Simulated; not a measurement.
Given this structure:

```
CELL_PARAMETERS angstrom
5.00336 0.00000 0.00000
0.00000 8.61168 0.00000
-1.68469 0.00000 5.08048
ATOMIC_POSITIONS crystal
W 0.33784 0.33147 0.00907
W 0.32251 0.00000 0.98429
W 0.33784 0.66853 0.00907
W 0.50816 0.00000 0.52139
N 0.90619 0.00000 0.74986
N 0.42152 0.16650 0.74713
N 0.42152 0.83350 0.74713
N 0.57772 0.15815 0.25056
N 0.09633 0.00000 0.25293
N 0.57772 0.84185 0.25056
W 0.83784 0.83147 0.00907
W 0.82251 0.50000 0.98429
W 0.83784 0.16853 0.00907
W 0.00816 0.50000 0.52139
N 0.40619 0.50000 0.74986
N 0.92152 0.66650 0.74713
N 0.92152 0.33350 0.74713
N 0.07772 0.65815 0.25056
N 0.59633 0.50000 0.25293
N 0.07772 0.34185 0.25056
```

Characterise the structure given above.

Answer. The material is W₂N₃. Space group: Cm (No. 8). Lattice: base-centred monoclinic. In the cell are 8 W, 12 N, which makes 4 formula units. Taking every contact within bonding distance, one finds W 10 to 14 (mean 12.5) and N 4.

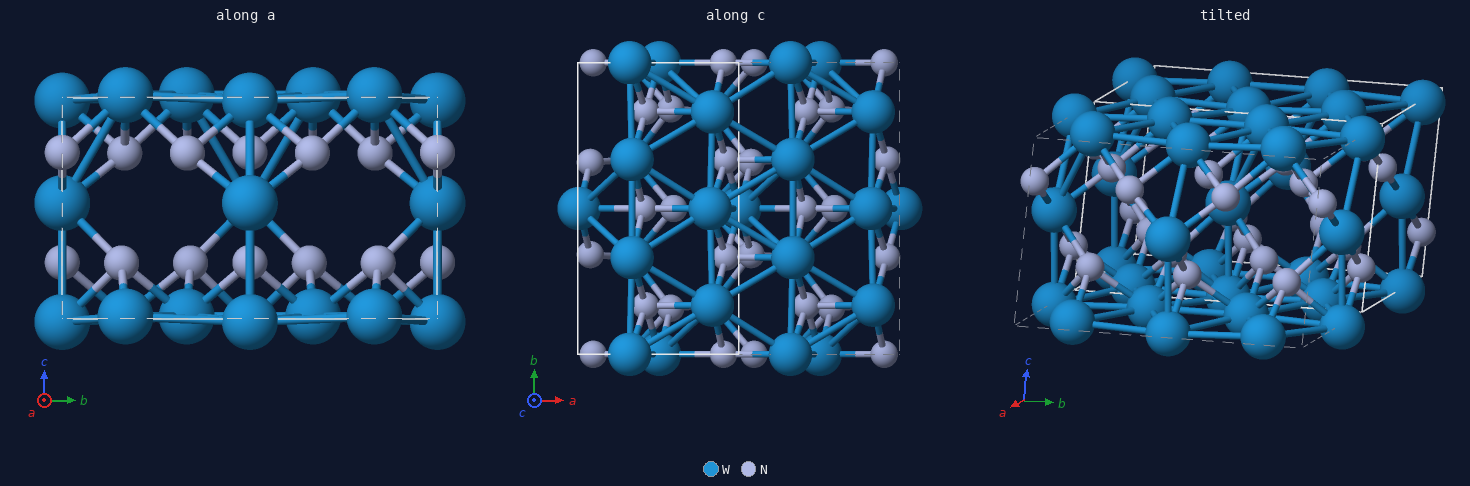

A ball-and-stick rendering, viewed along the a axis, along the c axis and slightly off an axis. The conventional unit cell (solid box) is repeated to 2×1×1 cells.

The model was built from a structure listed in the Materials Project. Earlier steps of the study may have refined or changed the cell and positions. An electronic-structure calculation with the program was run on it.

A run of the PBE single point behind this (10 atoms in its input) took 7.1 s of wall time on 2 threads of Arm Neoverse V1, with a peak memory of 0.39 GiB. Launch command: `dft run input.yaml --threads 2 --pin off --max-ram 5120MiB --backend cpu --events-out ev --progress --plain --runs-dir out`. The host was shared, so the time is rough. The program was a development build.
